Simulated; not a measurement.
**GeSe2: geometry relaxation (part 1 of 2)**

System: GeSe2 (I-42d, 6 atoms in the cell).
Method: DFT PBE+D3(BJ), scalar-relativistic, plane waves, PAW, no spin polarisation.

The structure derives from a Materials Project entry. It belongs to a series of runs on one base structure; here: dispersion relaxed: D3(BJ). Figures and captions count atoms from 1; the log counts them from 0 in places.

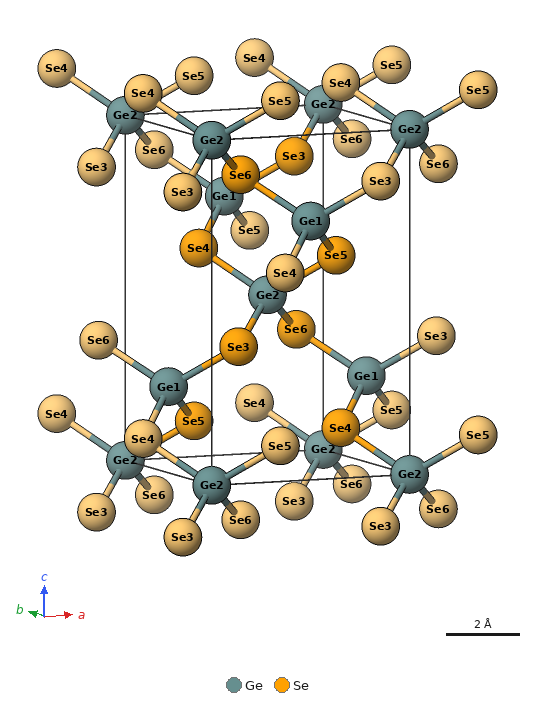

Figure 1. The input geometry (ball-and-stick view of the cell 2 times as large as that of the calculation, set on its symmetry axes, seen slightly off an axis; neighbours outside the cell are drawn fainter; atoms are numbered from 1 in the order of the input). Near neighbours in the crystal (not all of them lie inside the picture): Ge has 4 Se at 2.37 Å; Se has 2 Ge at 2.37 Å.

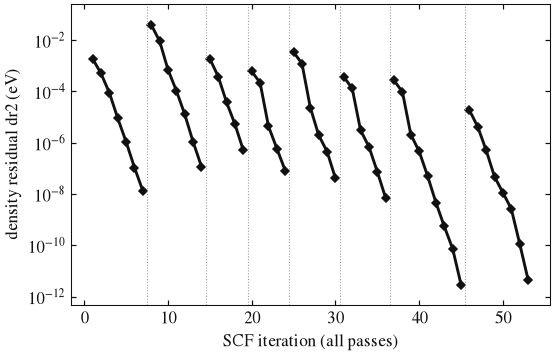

Figure 2. Convergence of the self-consistent field: density residual dr2 against the SCF iteration. The dotted lines part the SCF passes of the relaxation: geometry steps, rejected trials and re-solves on a re-selected basis. The 8 passes take 5 to 9 iterations each, 53 in all.

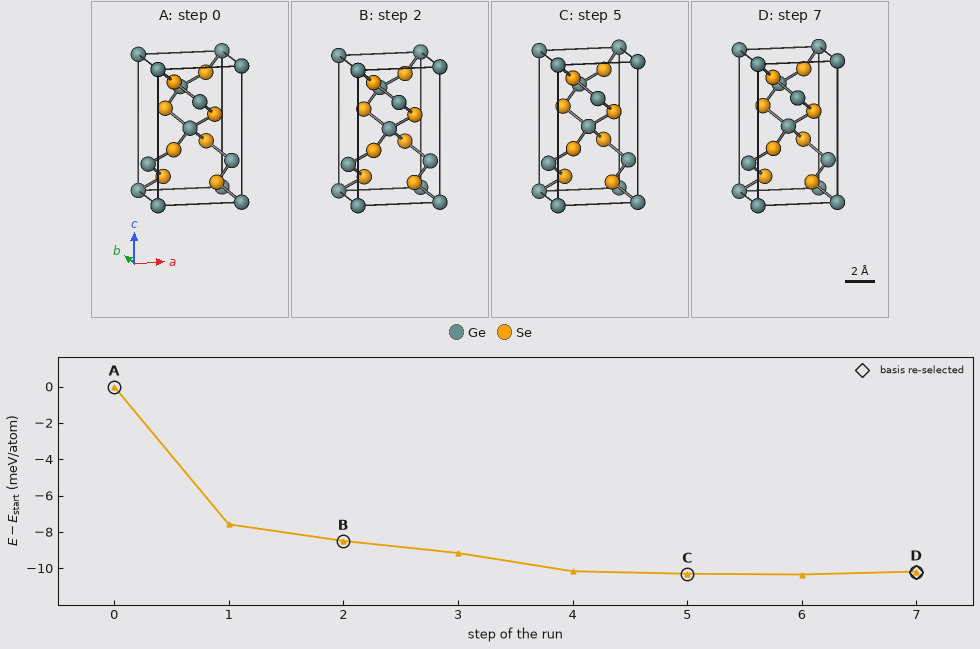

Figure 3. Frames of the relaxation (ball-and-stick view of the cell 2 times as large as that of the calculation, set on its symmetry axes, seen slightly off an axis) above the curves, on which the letters mark them (the first geometry is step 0 here and step 1 in the log).

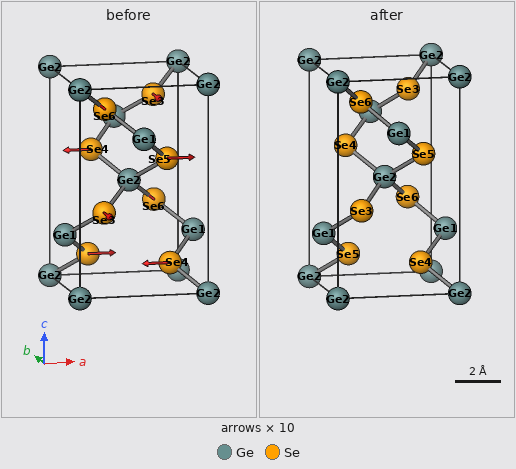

Figure 4. Before (left) and after (right) the relaxation, at one scale (ball-and-stick view of the cell 2 times as large as that of the calculation, set on its symmetry axes, seen slightly off an axis). The red arrows give the displacements (without the part carried along by the change of the cell), magnified 10 times. After 6 geometry steps the energy has fallen by 10.3 meV per atom. The largest force component goes from 0.31 to 0.0021 eV/Å. Pressure: 0.32 GPa at the start and 0.01 GPa at the end. The largest moves relative to the cell, 0.13 Å, are those of Se3, Se4, Se5 and Se6. Ge stays in place. The volume changes by −6.3 %, with a = b 5.937 → 5.640 Å (−5.0 %), c 9.571 → 9.939 Å (+3.8 %). Distances before and after: Ge1–Se3 2.373 → 2.389 Å. Among the angles that change: Ge1–Se5–Ge2 106.9° → 103.8°, Se3–Ge2–Se6 119.4° → 117.3°. The space group stays I-42d (No. 122). A last SCF at the same geometry on a re-selected plane-wave basis shifts the energy by +0.2 meV per atom. (Atoms are counted from 1 in the order of the input.)

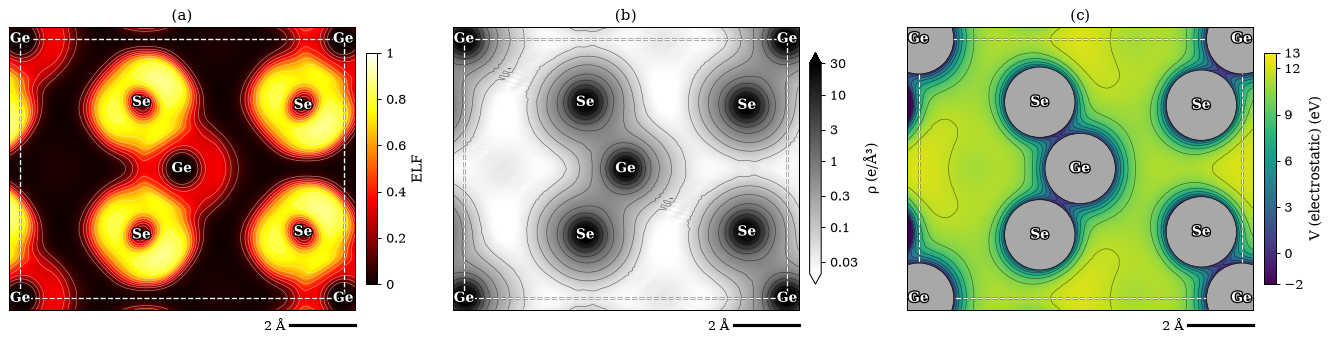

Figure 5. (a) electron localisation function; (b) valence charge density (pseudo); (c) electrostatic potential energy of an electron on the (11̄0) plane of the conventional cell. Grey discs, where drawn, cover atomic cores. Ge–Se (2.39 Å): ρ is about 0.59 e/Å³ halfway; the ELF is about 0.75 at the midpoint. Away from the nuclei the density in this plane falls to 0.01 e/Å³ at its lowest. Outside the cores the potential energy rises away from the atoms and is highest about 2.2 Å from the nearest atoms; outside the discs it spans about 13 eV, and its zero is arbitrary. Core electrons are frozen (PAW), so the fields are smoothed inside the atomic spheres.

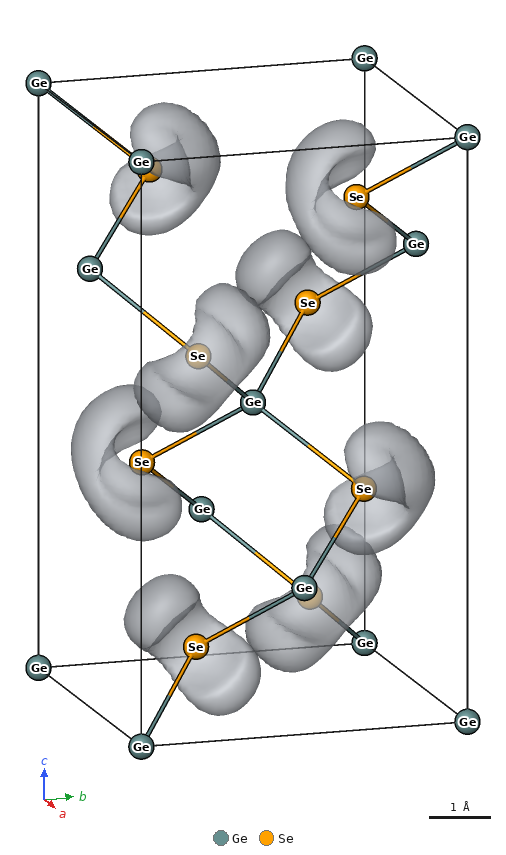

Figure 6. Isosurface of the electron localisation function at 0.8 (grey), seen slightly off an axis. Only the valence region is drawn (cores and ρ < 0.01 e/Å³ removed). Sticks mark near contacts. The outline is the cell set on symmetry axes. Values along the shortest contacts: Ge–Se (2.39 Å): the ELF is about 0.75 at the midpoint.

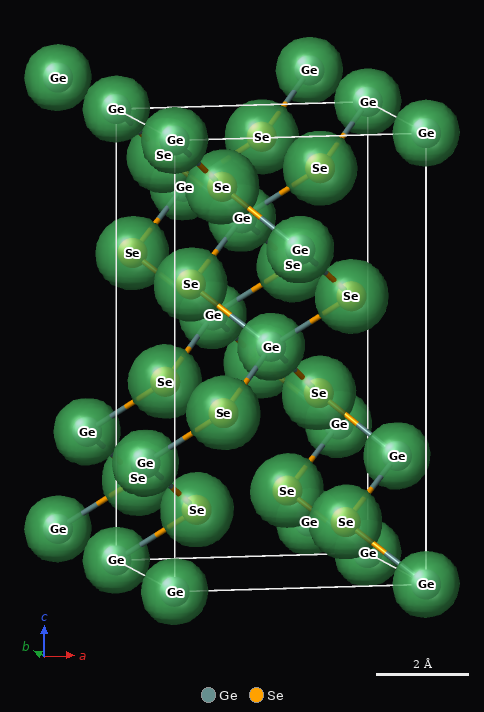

Figure 7. Isosurface of the valence electron density at 1 e/Å³ (green), seen slightly off an axis. Sticks mark near contacts. The outline is the cell set on symmetry axes. At this value the density breaks into separate islands; it holds about 70 % of the electrons treated as valence (semicore included). It is pinched off along the Ge–Se (2.39 Å) contacts. On the grid the lowest density along these lines, outside the cores, is 0.58 e/Å³ (Ge–Se, 2.39 Å).

The input and output of the run follow.

### The input
```yaml
crystal:
  lattice:
    - [-2.9683150457, 2.9683150457, 4.7856540259]
    - [2.9683150457, -2.9683150457, 4.7856540259]
    - [2.9683150457, 2.9683150457, -4.7856540259]
  atoms:
    - { symbol: Ge, position: [0.75, 0.25, 0.5] }
    - { symbol: Ge, position: [0.0, 0.0, 0.0] }
    - { symbol: Se, position: [0.63704322, 0.625, 0.51204322] }
    - { symbol: Se, position: [0.375, 0.88704322, 0.01204322] }
    - { symbol: Se, position: [0.875, 0.36295678, 0.98795678] }
    - { symbol: Se, position: [0.11295678, 0.125, 0.48795678] }
basis:
  ecutwfc: 420
kpoints:
  mp_grid: { grid: [6, 6, 6] }
hamiltonian:
  xc: pbe
  dispersion: d3bj
scf:
  occupations: { method: gaussian, width: 0.02 }
output:
  forces: true
  stress: true
  eigenvalues: true
  write_density: true
  write_potential: true
  elf: true
  volumetric_format: npy
relax:
  adjacent_minimum: "off"
  f_tol: 0.01
  max_steps: 60
  cell: { stress_tol: 0.05 }
```

Launch command:
```bash
dft run input.yaml --threads 1 --pin off --max-ram 2560MiB --backend cpu --events-out ev --progress --plain --runs-dir out
```

### What the program printed
```
Engine: dft, x86_64-unknown-linux-gnu
Pseudopotentials: kind: paw
Pseudopotential: Ge, paw, valence charge 14, recommended cutoff 420 eV (normal), Ge.paw
Pseudopotential: Se, paw, valence charge 16, recommended cutoff 420 eV (normal), Se.paw
Functional definition: PBE
  parameter kappa = 0.804
  parameter beta = 0.06672455060314922
  exchange = pbe_x(kappa = kappa, mu = beta*pi^2/3)
  correlation = pbe_c(beta = beta)
Crystal: 6 atoms, lattice volume = 168.664 Å³
Basis set: ecut = 420 eV, 3283 PW (Γ), exchange–correlation on 90×90×90 points (8 copies of the dense FFT grid, shifted against one another)
Bands: 56, of which v1, the nominal top of the filled ones, is band 46 counted from 1 (45 counted from 0)
Symmetry: 8 space group operations
Space group: I-42d (ITA 122), of the structure as read, at distance tolerance 5.5e-5 Å
k-points: 30 of 216 (time reversal used)
Non-local potential: Ge, projectors of the file, l = 0: 2, l = 1: 2, l = 2: 3, l = 3: 1
Non-local potential: Se, projectors of the file, l = 0: 2, l = 1: 2, l = 2: 3, l = 3: 1
PAW form: soft (Blöchl's): semilocal exchange-correlation on the pseudo side does not see the compensation charge
PAW one-centre angular grid: Ge, 590 points (default); XC on 64 Gauss nodes
PAW one-centre angular grid: Se, 590 points (default); XC on 64 Gauss nodes
Initial density: superposition of atomic densities (neutral atoms: chi_scale 0, normalization atom), corrected by the library's trained network
Initial wavefunctions: pseudopotential atomic-orbital guess
Functional: x = pbe(κ = 0.804, μ = 0.2195149727645171), c = pbe(β = 0.06672455060314922)
SCF iter   1: F=—  HF=-30469.471341 eV  |F-HF|=—  |Δ(HF+E_count)|=         —  Δρ=1.10e-3  dr2=1.90e-3  ethr=1.77e-3  ⟨swp⟩=6.1  Hψ=6237  notcnv=0
preconditioner: auto → Resta (q_TF=auto, 2.466 Å⁻¹)  ε∞=3.5  [insulator: Δε(μ)=1.664 eV  Ē_g=10.268 eV  σ=0.020 eV  W_gap=1.00  n_scr=50 (ndim 8)  ℏωp=16.2 eV  f_vac=0.147  D(μ)=0.00/eV (n_scr^D=0)  ε∞_Penn≈3.5]
SCF iter   2: F=—  HF=-30469.470531 eV  |F-HF|=—  |Δ(HF+E_count)|=   8.10e-4  Δρ=6.87e-4  dr2=5.09e-4  ethr=2.07e-6  ⟨swp⟩=2.0  Hψ=2938  notcnv=0  defer=92
SCF iter   3: F=—  HF=-30469.470718 eV  |F-HF|=—  |Δ(HF+E_count)|=   1.87e-4  Δρ=2.74e-4  dr2=8.92e-5  ethr=5.53e-7  ⟨swp⟩=2.0  Hψ=2368  notcnv=0  defer=92
SCF iter   4: F=—  HF=-30469.470896 eV  |F-HF|=—  |Δ(HF+E_count)|=   1.78e-4  Δρ=8.33e-5  dr2=9.08e-6  ethr=9.69e-8  ⟨swp⟩=2.0  Hψ=2068  notcnv=0  defer=92
SCF iter   5: F=—  HF=-30469.470911 eV  |F-HF|=—  |Δ(HF+E_count)|=   1.44e-5  Δρ=2.93e-5  dr2=1.09e-6  ethr=9.87e-9  ⟨swp⟩=2.0  Hψ=2368  notcnv=0  defer=92
SCF iter   6: F=—  HF=-30469.470911 eV  |F-HF|=—  |Δ(HF+E_count)|=   3.64e-8  Δρ=7.45e-6  dr2=1.08e-7  ethr=1.19e-9  ⟨swp⟩=2.4  Hψ=2825  notcnv=0  defer=92
SCF iter   7: F=-30469.470911 eV  HF=-30469.470911 eV  |F-HF|=1.07e-8  |Δ(HF+E_count)|=   8.38e-8  Δρ=2.46e-6  dr2=1.33e-8  ethr=1.09e-10  ⟨swp⟩=12.0  Hψ=11607  notcnv=0
SCF 1 converged in 7 iterations: F = -30469.470911 eV  dr2 = 1.33e-8
  Residual-converged pass: ⟨swp⟩=1.0  Hψ=1800  notcnv=0  max |occ|·‖R‖ = 7.0e-9 eV (tolerance 1.0e-8 eV)  dr2=1.33e-8  dr2_onsite=1.17e-8  max |Δocc| = 0.0e0
  greatest PAW one-centre occupation: 1.000 electrons in one spin orbital (limit 2), on the Se atom at site 5 (counted from 0), in its partial waves of l = 2
relax step   1: F+E_penalty+E_count = -30469.47091069 eV  Δ(F+E_penalty+E_count) = +0.000e0 eV  max|allowed force component| = 3.140e-1 eV/Å  Δτ_max = 0.0000 Å  P = +0.318 GPa  Ω = 168.664 Å³  (7 SCF iters, dr2 threshold 1.00e-7 eV, accepted)
Crystal: 6 atoms, lattice volume = 158.712 Å³
Basis set: ecut = 420 eV, 3095 PW (Γ), exchange–correlation on 90×90×90 points (8 copies of the dense FFT grid, shifted against one another)
Initial density: handed on by an earlier stage of this run
Initial wavefunctions: those handed on with the density
iter 1 solved again at ethr=4.30e-5 eV; its pass at ethr=3.10e-3 eV (dr2=3.96e-2 eV) is discarded
SCF iter   1: F=—  HF=-30469.523424 eV  |F-HF|=—  |Δ(HF+E_count)|=         —  Δρ=5.69e-3  dr2=4.01e-2  ethr=4.30e-5  ⟨swp⟩=2.7  Hψ=7638  notcnv=0
preconditioner: auto → Resta (q_TF=auto, 2.491 Å⁻¹)  ε∞=3.6  [insulator: Δε(μ)=1.212 eV  Ē_g=10.244 eV  σ=0.020 eV  W_gap=1.00  n_scr=34 (ndim 8)  ℏωp=16.7 eV  f_vac=0.087  D(μ)=0.00/eV (n_scr^D=0)  ε∞_Penn≈3.6]
SCF iter   2: F=—  HF=-30469.516561 eV  |F-HF|=—  |Δ(HF+E_count)|=   6.86e-3  Δρ=3.04e-3  dr2=9.26e-3  ethr=4.30e-5  ⟨swp⟩=2.8  Hψ=2238  notcnv=0
SCF iter   3: F=—  HF=-30469.516307 eV  |F-HF|=—  |Δ(HF+E_count)|=   2.54e-4  Δρ=7.36e-4  dr2=7.14e-4  ethr=1.01e-5  ⟨swp⟩=2.9  Hψ=3255  notcnv=0
SCF iter   4: F=—  HF=-30469.516311 eV  |F-HF|=—  |Δ(HF+E_count)|=   3.79e-6  Δρ=2.52e-4  dr2=1.08e-4  ethr=7.76e-7  ⟨swp⟩=2.2  Hψ=3169  notcnv=0
SCF iter   5: F=—  HF=-30469.516378 eV  |F-HF|=—  |Δ(HF+E_count)|=   6.77e-5  Δρ=7.70e-5  dr2=1.29e-5  ethr=1.17e-7  ⟨swp⟩=2.0  Hψ=2460  notcnv=0
SCF iter   6: F=—  HF=-30469.516394 eV  |F-HF|=—  |Δ(HF+E_count)|=   1.61e-5  Δρ=2.54e-5  dr2=1.09e-6  ethr=1.40e-8  ⟨swp⟩=2.0  Hψ=3060  notcnv=0
SCF iter   7: F=-30469.516396 eV  HF=-30469.516395 eV  |F-HF|=1.89e-7  |Δ(HF+E_count)|=   9.21e-7  Δρ=9.42e-6  dr2=1.18e-7  ethr=6.52e-10  ⟨swp⟩=9.8  Hψ=13421  notcnv=0
SCF 2 converged in 7 iterations: F = -30469.516396 eV  dr2 = 1.18e-7
  greatest PAW one-centre occupation: 1.000 electrons in one spin orbital (limit 2), on the Se atom at site 2 (counted from 0), in its partial waves of l = 2
relax step   2: F+E_penalty+E_count = -30469.51639559 eV  Δ(F+E_penalty+E_count) = -4.548e-2 eV  max|allowed force component| = 5.048e-2 eV/Å  Δτ_max = 0.1064 Å  P = +0.129 GPa  Ω = 158.712 Å³  energy of the carried Pulay correction = +1.006e-3 eV  (7 SCF iters, dr2 threshold 6.00e-7 eV, accepted)
Crystal: 6 atoms, lattice volume = 160.835 Å³
Basis set: ecut = 420 eV, 3175 PW (Γ), exchange–correlation on 90×90×90 points (8 copies of the dense FFT grid, shifted against one another)
iter 1 solved again at ethr=2.12e-6 eV; its pass at ethr=3.10e-3 eV (dr2=1.95e-3 eV) is discarded
SCF iter   1: F=—  HF=-30469.522229 eV  |F-HF|=—  |Δ(HF+E_count)|=         —  Δρ=1.03e-3  dr2=1.88e-3  ethr=2.12e-6  ⟨swp⟩=2.8  Hψ=8472  notcnv=0
preconditioner: auto → Resta (q_TF=auto, 2.486 Å⁻¹)  ε∞=3.6  [insulator: Δε(μ)=1.296 eV  Ē_g=10.240 eV  σ=0.020 eV  W_gap=1.00  n_scr=34 (ndim 8)  ℏωp=16.6 eV  f_vac=0.105  D(μ)=0.00/eV (n_scr^D=0)  ε∞_Penn≈3.6]
SCF iter   2: F=—  HF=-30469.521863 eV  |F-HF|=—  |Δ(HF+E_count)|=   3.66e-4  Δρ=5.39e-4  dr2=3.83e-4  ethr=2.04e-6  ⟨swp⟩=2.0  Hψ=2154  notcnv=0
SCF iter   3: F=—  HF=-30469.521865 eV  |F-HF|=—  |Δ(HF+E_count)|=   2.00e-6  Δρ=1.63e-4  dr2=3.78e-5  ethr=4.16e-7  ⟨swp⟩=2.0  Hψ=2460  notcnv=0
SCF iter   4: F=—  HF=-30469.521864 eV  |F-HF|=—  |Δ(HF+E_count)|=   4.30e-7  Δρ=5.41e-5  dr2=5.27e-6  ethr=4.10e-8  ⟨swp⟩=2.8  Hψ=3283  notcnv=0
SCF iter   5: F=-30469.521867 eV  HF=-30469.521866 eV  |F-HF|=6.20e-7  |Δ(HF+E_count)|=   1.97e-6  Δρ=1.65e-5  dr2=5.08e-7  ethr=6.52e-10  ⟨swp⟩=6.6  Hψ=11060  notcnv=0
SCF 3 converged in 5 iterations: F = -30469.521867 eV  dr2 = 5.08e-7
relax step   3: F+E_penalty+E_count = -30469.52186685 eV  Δ(F+E_penalty+E_count) = -5.471e-3 eV  max|allowed force component| = 3.776e-3 eV/Å  Δτ_max = 0.0146 Å  P = -0.038 GPa  Ω = 160.835 Å³  energy of the carried Pulay correction = +7.863e-4 eV  (5 SCF iters, dr2 threshold 6.00e-7 eV, accepted)
Crystal: 6 atoms, lattice volume = 160.241 Å³
Basis set: ecut = 420 eV, 3145 PW (Γ), exchange–correlation on 90×90×90 points (8 copies of the dense FFT grid, shifted against one another)
iter 1 solved again at ethr=6.73e-7 eV; its pass at ethr=3.10e-3 eV (dr2=6.19e-4 eV) is discarded
SCF iter   1: F=—  HF=-30469.525837 eV  |F-HF|=—  |Δ(HF+E_count)|=         —  Δρ=7.41e-4  dr2=6.10e-4  ethr=6.73e-7  ⟨swp⟩=3.0  Hψ=8386  notcnv=0
preconditioner: auto → Resta (q_TF=auto, 2.487 Å⁻¹)  ε∞=3.6  [insulator: Δε(μ)=1.284 eV  Ē_g=10.247 eV  σ=0.020 eV  W_gap=1.00  n_scr=34 (ndim 8)  ℏωp=16.6 eV  f_vac=0.099  D(μ)=0.00/eV (n_scr^D=0)  ε∞_Penn≈3.6]
SCF iter   2: F=—  HF=-30469.525805 eV  |F-HF|=—  |Δ(HF+E_count)|=   3.18e-5  Δρ=4.22e-4  dr2=2.20e-4  ethr=6.63e-7  ⟨swp⟩=1.0  Hψ=1680  notcnv=0
SCF iter   3: F=—  HF=-30469.525818 eV  |F-HF|=—  |Δ(HF+E_count)|=   1.34e-5  Δρ=5.40e-5  dr2=4.44e-6  ethr=2.39e-7  ⟨swp⟩=2.0  Hψ=2160  notcnv=0
SCF iter   4: F=—  HF=-30469.525858 eV  |F-HF|=—  |Δ(HF+E_count)|=   3.98e-5  Δρ=1.81e-5  dr2=5.98e-7  ethr=4.83e-9  ⟨swp⟩=2.0  Hψ=3060  notcnv=0
SCF iter   5: F=-30469.525858 eV  HF=-30469.525858 eV  |F-HF|=1.32e-7  |Δ(HF+E_count)|=   3.73e-7  Δρ=6.23e-6  dr2=8.30e-8  ethr=1.68e-10  ⟨swp⟩=9.5  Hψ=14080  notcnv=0
SCF 4 converged in 5 iterations: F = -30469.525858 eV  dr2 = 8.30e-8
  greatest PAW one-centre occupation: 1.000 electrons in one spin orbital (limit 2), on the Se atom at site 3 (counted from 0), in its partial waves of l = 2
relax step   4: F+E_penalty+E_count = -30469.52585840 eV  Δ(F+E_penalty+E_count) = -3.992e-3 eV  max|allowed force component| = 1.673e-2 eV/Å  Δτ_max = 0.0080 Å  P = +0.060 GPa  Ω = 160.241 Å³  energy of the carried Pulay correction = +8.476e-4 eV  (5 SCF iters, dr2 threshold 1.55e-7 eV, accepted)
Crystal: 6 atoms, lattice volume = 159.165 Å³
Basis set: ecut = 420 eV, 3129 PW (Γ), exchange–correlation on 90×90×90 points (8 copies of the dense FFT grid, shifted against one another)
iter 1 solved again at ethr=3.38e-6 eV; its pass at ethr=3.10e-3 eV (dr2=3.11e-3 eV) is discarded
```

Time and hardware: the PBE+D3(BJ) cell relaxation behind this (6 atoms in its input) took 3.9 min on one thread of Intel Xeon Platinum 8259CL (Skylake/Cascade Lake), with a peak memory of 0.62 GiB. The host was shared, and the program was a development build.
